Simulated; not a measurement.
# Field-gradient calculation, with input and output: Na2MoO4 (part 2 of 2)

Continued. System: Na2MoO4 (Fd-3m, 14 atoms in the cell). Method: DFT, PBE, plane-wave PAW, default files, scalar-relativistic, frozen cores, no spin polarisation; cutoff 420 eV, 4×4×4 k-mesh, Fermi–Dirac smearing of 0.02 eV. The structure derives from a Materials Project entry.

Geometry of the input (Å; fractional positions):
```
0.0000  4.5156  4.5156
4.5156  0.0000  4.5156
4.5156  4.5156  0.0000
Na 0.1250  0.1250  0.1250
Na 0.6250  0.1250  0.1250
Na 0.1250  0.1250  0.6250
Na 0.1250  0.6250  0.1250
Mo 0.5000  0.5000  0.5000
Mo 0.7500  0.7500  0.7500
O  0.8633  0.8633  0.8633
O  0.8399  0.3867  0.3867
O  0.3867  0.3867  0.8399
O  0.3867  0.8399  0.3867
O  0.8633  0.8633  0.4101
O  0.8633  0.4101  0.8633
O  0.3867  0.3867  0.3867
O  0.4101  0.8633  0.8633
```

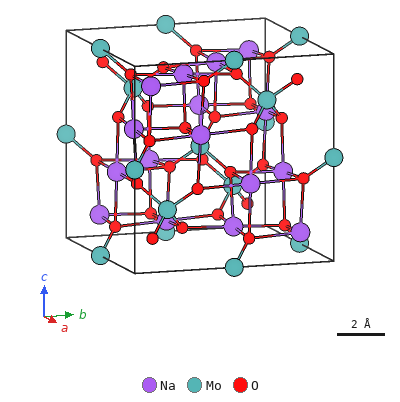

**Figure 1.** The structure as given in the input (ball-and-stick view of the cell 4 times as large as that of the calculation, set on its symmetry axes, seen slightly off an axis).

## Output, continued
```
  k-point 1: bands = ["-55.8150", "-55.8139", "-43.8826", "-43.8736", "-43.8724", "-43.8724", "-30.1375", "-30.1375", "-30.1370", "-30.1283", "-30.1278", "-30.1278", "-15.9837", "-15.8887", "-15.8813", "-15.8813", "-15.8081", "-15.8017", "-15.8017", "-15.7867", "-15.7867", "-15.7593", "-15.7593", "-15.7498", "-11.6043", "-11.1845", "-11.0359", "-10.9691", "-10.9691", "-10.9164", "-10.9164", "-10.8832", "0.8946", "0.9477", "0.9477", "1.0401", "1.0401", "1.3312", "1.5555", "1.5555", "2.0576", "2.0576", "2.2623", "2.5600", "2.8894", "2.8894", "2.9971", "3.9816", "3.9816", "4.0674", "4.1100", "4.3065", "4.3065", "4.4038", "4.4167", "4.4167", "8.9927", "8.9927", "9.2538", "9.2538", "10.2579", "10.5847", "10.5847", "10.7633", "11.1295", "11.6416", "11.6416", "13.8597", "14.5599", "15.2434"]
  k-point 2: bands = ["-55.8148", "-55.8141", "-43.8809", "-43.8752", "-43.8724", "-43.8724", "-30.1381", "-30.1381", "-30.1372", "-30.1281", "-30.1272", "-30.1272", "-15.9637", "-15.8766", "-15.8685", "-15.8685", "-15.8436", "-15.7984", "-15.7984", "-15.7933", "-15.7933", "-15.7688", "-15.7688", "-15.7498", "-11.4542", "-11.2932", "-11.1011", "-10.9643", "-10.9643", "-10.9221", "-10.9221", "-10.8625", "0.7181", "0.9779", "0.9779", "1.0966", "1.0966", "1.2704", "1.5832", "1.5832", "1.8641", "1.8641", "2.5642", "2.5940", "3.1535", "3.1535", "3.4455", "3.6205", "3.8004", "3.8004", "4.1269", "4.2705", "4.2705", "4.3392", "4.3737", "4.3737", "9.0339", "9.0339", "9.2754", "9.2754", "10.1370", "10.6060", "10.6060", "10.6187", "11.5883", "11.5883", "12.0003", "12.6298", "14.5431", "15.8550"]
  k-point 7: bands = ["-55.8144", "-55.8144", "-43.8781", "-43.8781", "-43.8724", "-43.8724", "-30.1393", "-30.1393", "-30.1327", "-30.1327", "-30.1260", "-30.1260", "-15.9232", "-15.9232", "-15.8491", "-15.8491", "-15.8296", "-15.8296", "-15.8015", "-15.8015", "-15.7778", "-15.7778", "-15.7655", "-15.7655", "-11.3453", "-11.3453", "-11.0644", "-11.0644", "-10.9383", "-10.9383", "-10.8955", "-10.8955", "0.6903", "0.6903", "1.1861", "1.1861", "1.4286", "1.4286", "1.5160", "1.5160", "1.5507", "1.5507", "2.7660", "2.7660", "3.2516", "3.2516", "3.5249", "3.5249", "3.9894", "3.9894", "4.0609", "4.0609", "4.2277", "4.2277", "4.2471", "4.2471", "9.0633", "9.0633", "9.2387", "9.2387", "10.2517", "10.2517", "10.8131", "10.8131", "11.2735", "11.2735", "13.1746", "13.1746", "13.6735", "13.6735"]
--- Löwdin populations: 14 sites ---
  site symbol       q [e]
     0     Na      8.2508
     1     Na      8.2508
     2     Na      8.2508
     3     Na      8.2508
     4     Mo     12.3960
     5     Mo     12.3960
     6      O      6.7127
     7      O      6.7127
     8      O      6.7127
     9      O      6.7127
    10      O      6.7127
    11      O      6.7127
    12      O      6.7127
    13      O      6.7127
  spilling = 0.004491 (of n_electrons = 112.000000)
```

## File populations.tsv
```
# site	symbol	l	j	q
# orbitals = lowdin
# n_electrons = 112.000000
# spilling = 0.004491
0	Na	0_2S	-	1.982850
0	Na	0_3S	-	0.272397
0	Na	1_2P	-	5.995596
1	Na	0_2S	-	1.982850
1	Na	0_3S	-	0.272397
1	Na	1_2P	-	5.995596
2	Na	0_2S	-	1.982850
2	Na	0_3S	-	0.272397
2	Na	1_2P	-	5.995596
3	Na	0_2S	-	1.982850
3	Na	0_3S	-	0.272397
3	Na	1_2P	-	5.995596
4	Mo	0_4S	-	1.963013
4	Mo	0_5S	-	0.346457
4	Mo	1_4P	-	5.953531
4	Mo	2_4D	-	4.133024
5	Mo	0_4S	-	1.963013
5	Mo	0_5S	-	0.346457
5	Mo	1_4P	-	5.953531
5	Mo	2_4D	-	4.133024
6	O	0_2S	-	1.800964
6	O	1_2P	-	4.911730
7	O	0_2S	-	1.800964
7	O	1_2P	-	4.911730
8	O	0_2S	-	1.800964
8	O	1_2P	-	4.911730
9	O	0_2S	-	1.800964
9	O	1_2P	-	4.911730
10	O	0_2S	-	1.800964
10	O	1_2P	-	4.911730
11	O	0_2S	-	1.800964
11	O	1_2P	-	4.911730
12	O	0_2S	-	1.800964
12	O	1_2P	-	4.911730
13	O	0_2S	-	1.800964
13	O	1_2P	-	4.911730
```

## File rho_z.tsv
```
# z_ang	rho[e/angstrom^3]
# format = dft-planar-average/11
# lattice	0.000000000	4.515635941	4.515635941
# lattice	4.515635941	0.000000000	4.515635941
# lattice	4.515635941	4.515635941	0.000000000
# sites	14
# site	11	1.128908985	1.128908985	1.128908985
# site	11	1.128908985	3.386726956	3.386726956
# site	11	3.386726956	3.386726956	1.128908985
# site	11	3.386726956	1.128908985	3.386726956
# site	42	4.515635941	4.515635941	4.515635941
# site	42	6.773453912	6.773453912	6.773453912
# site	8	7.796710653	7.796710653	7.796710653
# site	8	3.492379200	5.538892683	5.538892683
# site	8	5.538892683	5.538892683	3.492379200
# site	8	5.538892683	3.492379200	5.538892683
# site	8	5.750197170	5.750197170	7.796710653
# site	8	5.750197170	7.796710653	5.750197170
# site	8	3.492379200	3.492379200	3.492379200
# site	8	7.796710653	5.750197170	5.750197170
0.000000	2.128087e-1
0.141913	2.476329e-1
0.283825	3.810134e-1
0.425738	5.927194e-1
0.567651	8.129052e-1
0.709564	9.594740e-1
0.851476	9.771614e-1
0.993389	8.592969e-1
1.135302	6.503242e-1
1.277215	4.286752e-1
1.419127	2.715324e-1
1.561040	2.131621e-1
1.702953	2.384010e-1
1.844866	3.217169e-1
1.986778	4.500730e-1
2.128691	6.055862e-1
2.270604	7.568981e-1
2.412517	8.731218e-1
2.554429	9.328892e-1
2.696342	9.261327e-1
2.838255	8.586856e-1
2.980168	7.548574e-1
3.122080	6.488335e-1
3.263993	5.687824e-1
3.405906	5.270658e-1
3.547819	5.197127e-1
3.689731	5.318144e-1
3.831644	5.470231e-1
3.973557	5.544251e-1
4.115470	5.498810e-1
4.257382	5.358686e-1
4.399295	5.216041e-1
4.541208	5.224667e-1
4.683121	5.546575e-1
4.825033	6.256039e-1
4.966946	7.272393e-1
5.108859	8.348538e-1
5.250772	9.143081e-1
5.392684	9.375269e-1
5.534597	8.939643e-1
5.676510	7.902553e-1
5.818423	6.451432e-1
5.960335	4.874733e-1
6.102248	3.500163e-1
6.244161	2.544581e-1
```

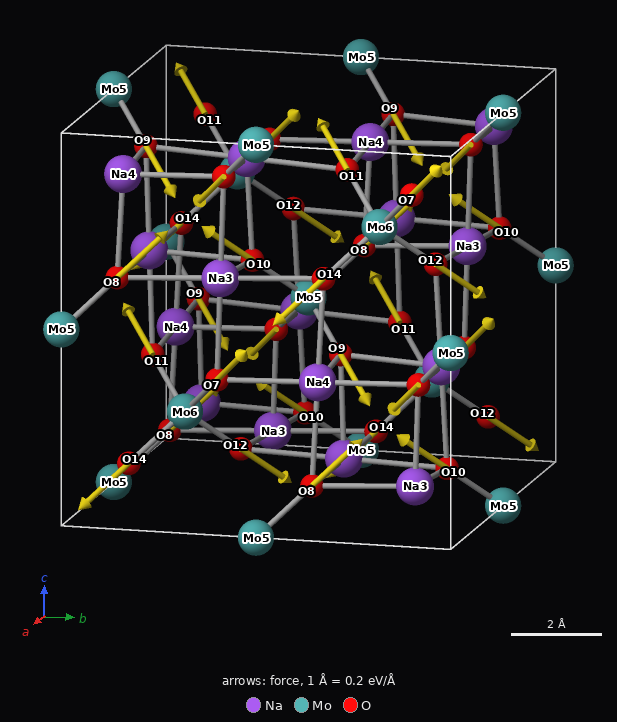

**Figure 2.** Forces on the atoms as yellow arrows (ball-and-stick view of the cell 4 times as large as that of the calculation, set on its symmetry axes, seen slightly off an axis; atoms are numbered from 1 in the order of the input). The largest act on all 8 O atoms (0.32 eV/Å). The geometry is not a stationary point of this energy.

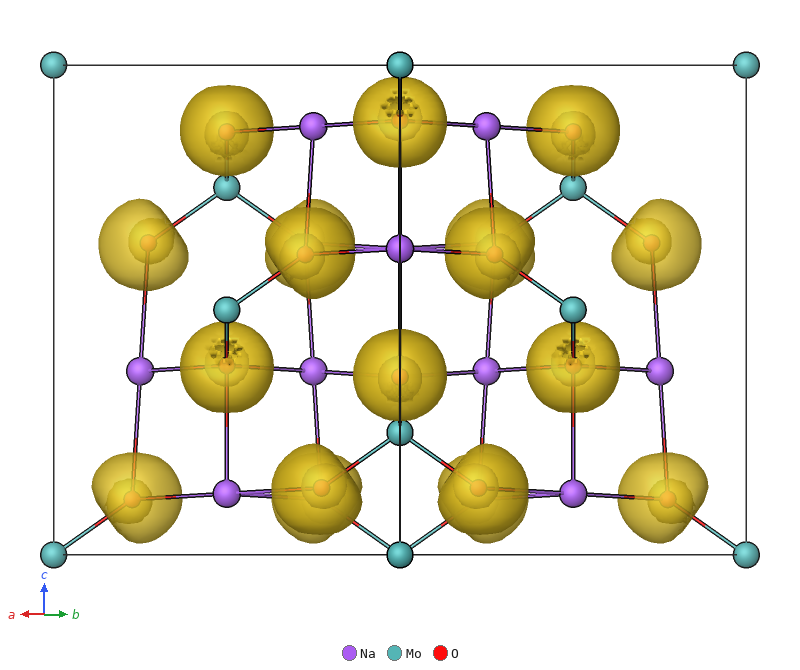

**Figure 3.** Isosurface of the ELF at 0.75 (yellow), seen along [110]. Only the valence region is drawn (cores and ρ < 0.01 e/Å³ removed). Sticks mark near contacts. The outline is the cell set on symmetry axes. Along the contacts the grid gives the following. Mo–O (1.77 Å): the ELF peaks at about 0.75 in the valence shell of O, 0.5 Å from its nucleus, and drops to about 0.35 between the two atoms. In a PAW calculation such maps are meaningful between the atoms, not at the nuclei.

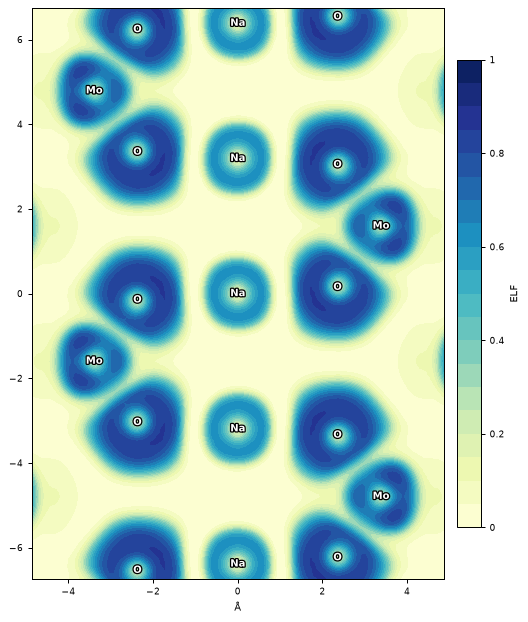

**Figure 4.** ELF on the (110) plane of the conventional cell. The section cuts through Na, Mo and O sites. Mo–O (1.77 Å): the ELF peaks at about 0.75 in the valence shell of O, 0.5 Å from its nucleus, and drops to about 0.35 between the two atoms. The strong features right at Na and Mo lie inside the PAW spheres (semicore, d or f shells) and say nothing about bonding.

## Key numbers

| quantity | value |
| --- | --- |
| outcome | converged |
| space group (tolerance 0.01 Å) | Fd-3m (227) |
| electrons treated | 112 |
| free energy | −20406.4564 eV |
| Fermi energy | 6.694 eV |
| gap on the k-point mesh | 4.48 eV |
| pressure | 4.73 GPa |
| field gradient V_zz (10²¹ V/m²) | Na 0.96, Na 0.96, Na 0.96, Na 0.96, Mo 0.0000, Mo 0.0000, O 2.42, O 2.42 (the first 8 of 14 sites) |
| largest force (length of the vector), held atoms and coordinates included | 0.323 eV/Å |
| wall time | 2.9 s |
| peak memory | 0.54 GiB |

Warnings of the run: the field gradients leave out spin–orbit coupling.

Hardware: one thread of AMD EPYC 9R45 (Zen 5). The host was shared with other jobs. The program was a development build.
